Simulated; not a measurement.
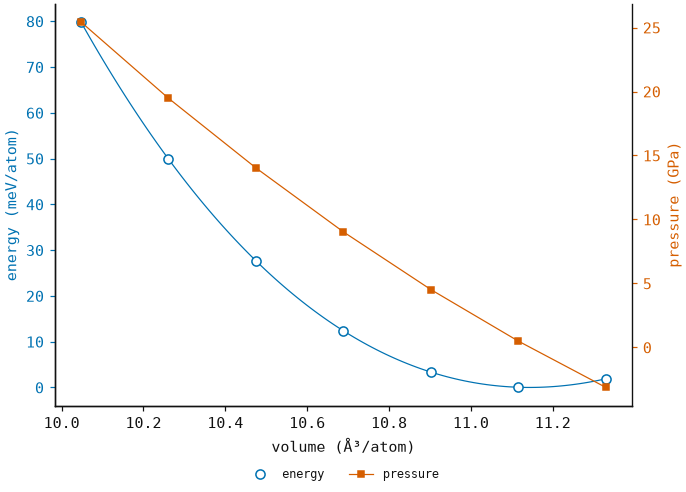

The figure shows the energy and pressure against volume for Co, space group P6_3/mmc (No. 194).

Structure:
```xyz
4
Lattice="2.4706 0.0000 0.0000 -1.2353 2.1396 0.0000 0.0000 0.0000 8.0882" Properties=species:S:1:pos:R:3 pbc="T T T"
Co    1.2353    0.7132    6.0662
Co    0.0000    0.0000    4.0441
Co    0.0000    1.4264    2.0221
Co    0.0000    0.0000    0.0000
```

How it was computed, with an electronic-structure code: plane-wave DFT, collinear spins; energies at scaled volumes of the given cell, shape and fractions fixed, counted from the fit's minimum, third-order Birch-Murnaghan fit. Level: revPBE, collinear spin.

k mesh 12×12×4; occupations Fermi–Dirac; smearing width 0.05 eV; potentials built-in PAW; wave cutoff 420 eV; density cutoff 1680 eV.

Question: How stiff is the solid, and where is its volume at rest?

Answer: A third-order Birch–Murnaghan fit gives V0 = 11.14 Å³/atom, B0 = 199 GPa and B′ = 4.1.

Question: Read off the course of the pressure.

Answer: It falls from 25.44 GPa at volume 10.05 Å³/atom to −3.13 GPa at 11.33 Å³/atom, and changes sign near 11.14 Å³/atom.

Limits of the calculation: the functional was run on potentials made for another functional; the atomic fractions, and in a volume scan the shape, are frozen while scaling, which makes layered, chain and framework solids too stiff.

Time and hardware: the revPBE equation of state behind this (4 atoms in its input) took 2.3 min of wall time on 2 threads of Arm Neoverse N1. The host was shared with other jobs. The program was a development build.
